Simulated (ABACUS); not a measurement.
**TaS2: 7 runs along one coordinate**

System: TaS2 (P-3m1, 3 atoms in the cell).
Method: Kohn-Sham DFT of a periodic cell, PBE, PseudoDojo NC SR 0.4.1 PBE standard, no spin polarisation (ABACUS 3.10.1).

The 7 runs differ only in the geometry, by an even scaling of the cell at fixed fractional positions. The structure derives from an entry of the Crystallography Open Database.

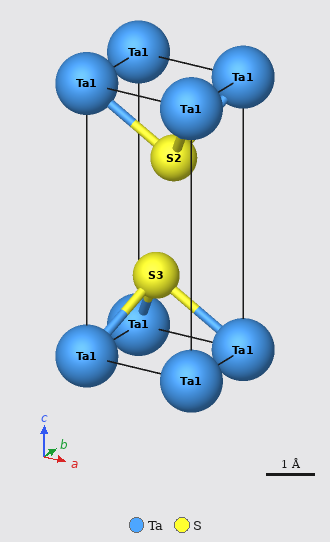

Figure 1. The structure of run 4 (ball-and-stick view of the cell of the calculation, seen slightly off an axis; atoms are numbered from 1 in the order of the input).

### Input file of run 4
```
INPUT_PARAMETERS
suffix              TaS2
calculation         scf
basis_type          lcao
pseudo_dir          ./
orbital_dir         ./
symmetry            1
dft_functional      pbe
ecutwfc             100
pseudo_rcut         10
nspin               1
nbands              17
ks_solver           genelpa
smearing_method     fd
smearing_sigma      0.00367493
scf_thr             1e-07
scf_nmax            100
mixing_type         broyden
mixing_beta         0.7
cal_force           1
cal_stress          1
out_mul             1
```

### File STRU of run 4
```
ATOMIC_SPECIES
Ta 180.9479 Ta.upf
S 32.0600 S.upf

NUMERICAL_ORBITAL
Ta_confined-atom_7au_3s2p2d1f.orb
S_confined-atom_7au_2s2p1d.orb

LATTICE_CONSTANT
1.8897261246

LATTICE_VECTORS
3.3500000000 0.0000000000 0.0000000000
-1.6750000000 2.9011851027 0.0000000000
0.0000000000 0.0000000000 5.8600000000

ATOMIC_POSITIONS
Direct

Ta
0.0
1
0.0000000000 0.0000000000 0.0000000000 1 1 1

S
0.0
2
0.6666666667 0.3333333333 0.7500000000 1 1 1
0.3333333333 0.6666666667 0.2500000000 1 1 1
```

### File KPT of run 4
```
K_POINTS
0
Gamma
9 9 5 0 0 0
```

Command:
```bash
OMP_NUM_THREADS=1 mpirun -np 4 abacus > log
```

Run 3 differs from it as follows:
```diff
-3.3500000000 0.0000000000 0.0000000000
--1.6750000000 2.9011851027 0.0000000000
-0.0000000000 0.0000000000 5.8600000000
+3.3275161011 0.0000000000 0.0000000000
+-1.6637580505 2.8817134751 0.0000000000
+0.0000000000 0.0000000000 5.8206699559
```

### Results, with one run withheld

| run | volume per atom (Å³) | free energy per atom, from the lowest run given (meV) | pressure (GPa) |
| --- | --- | --- | --- |
| 1 | 17.845 | 155.11 | 21.84 |
| 2 | 18.225 | 108.39 | 17.66 |
| 3 | 18.605 | ? | ? |
| 4 | 18.984 | 42.37 | 10.43 |
| 5 | 19.364 | 21.41 | 7.31 |
| 6 | 19.744 | 7.51 | 4.47 |
| 7 | 20.123 | 0.00 | 1.90 |

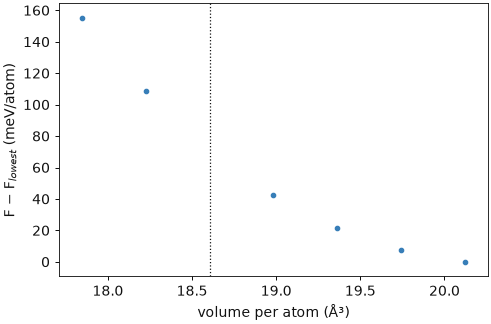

Figure 2. Free energy per atom of the runs given; the dotted line marks run 3.

What should run 3 give?

A cubic polynomial in V^(−2/3) (the Birch–Murnaghan form), fitted to the 6 runs given, misses them by at most 0.02 meV per atom. With x = V^(−2/3) − 0.14035 Å⁻², it reads F = 40.163 + 12860 x + 9.875e+05 x² + 2.077e+05 x³ (meV per atom). At run 3 it gives 71.07 meV per atom, and the run itself gives 71.09. The slope of the fit gives a pressure −dF/dV of 13.86 GPa there, and the run prints 13.87 GPa. The fit has no minimum inside this range.

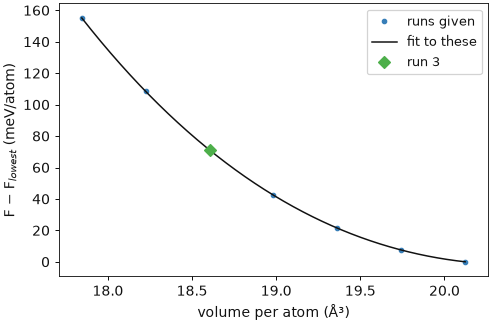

Figure 3. The fit and the withheld run.

### Some lines of the output (run 3)
```
[...]
 E_Fermi        0.7857202836         10.6902728910
 E_Fermi        0.8157951779         11.0994628208
 E_Fermi        0.8037213226         10.9351895910
 E_Fermi        0.8073338933         10.9843411373
 E_Fermi        0.8073926498         10.9851405606
 E_Fermi        0.8073789236         10.9849538062
 E_Fermi        0.8073824741         10.9850021126
 E_Fermi        0.8073821875         10.9849982132
 E_KS(sigma->0) -174.5486398213      -2374.8560797187
 E_Fermi        0.8073822143         10.9849985780
 final etot is -2374.8635231 eV
 EFERMI = 10.984998578 eV
 TOTAL-PRESSURE: 138.703194 KBAR
 !FINAL_ETOT_IS -2374.8635230645345473 eV
```

Notes: Points of doubt noted for this run: home made orbitals. Spin–orbit coupling is left out, which matters for Ta. The cell holds an odd number of electrons but the run has no spin polarisation, so it comes out as a metal.

Wall times with 3 atoms in the input: PBE equation of state (6 runs), 5.8 to 6.6 s each; PBE single point, 6.3 s. They ran on 4 MPI ranks of AMD EPYC 7B13 (Zen 3). The times give a sense of scale, and aren't a controlled comparison. The hosts were shared with other jobs.
